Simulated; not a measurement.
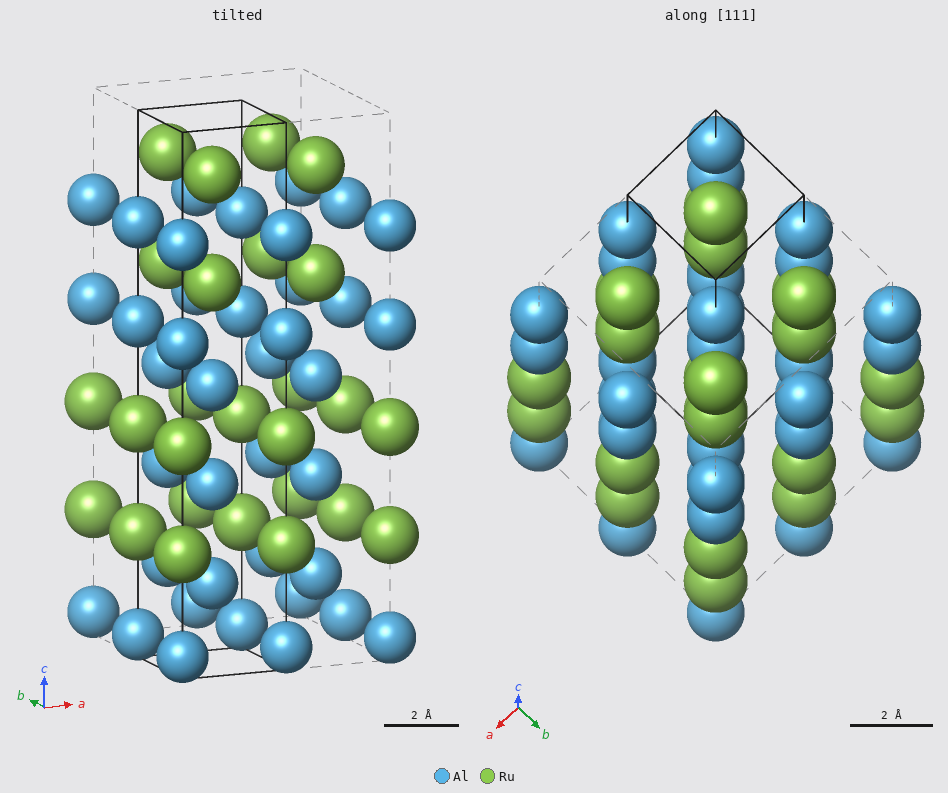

Spheres-only representation of a periodic structure, projected slightly off an axis and along [111]. One conventional unit cell is drawn solid; the view covers 2×2×1 cells. Cell: a = 3.073 Å, b = 3.073 Å, c = 15.252 Å, α = 90.00°, β = 90.00°, γ = 90.00°.

What is this?

- The structure is one of Al₃Ru₂.
- The atoms follow space group P4mm (No. 99); the Bravais lattice is primitive tetragonal.
- Counting shared atoms by their share gives 6 Al, 4 Ru, or 10 atoms.

Provenance: a structure listed in the Materials Project. The crystal was then opened or pressed together across a cut. It was the input of a calculation with the program.

At this level of theory the cell isn't at rest (stretched, at -6 GPa and forces up to 2.6 eV/Å), so its distances can differ from those at equilibrium, the more so the softer the solid.

The PBEsol single point behind this (10 atoms in its input) needed 38 s of wall time on 2 threads of Intel Xeon Platinum 8259CL (Skylake/Cascade Lake), with a peak memory of 0.82 GiB. The host was shared with other jobs. The program was a development build.
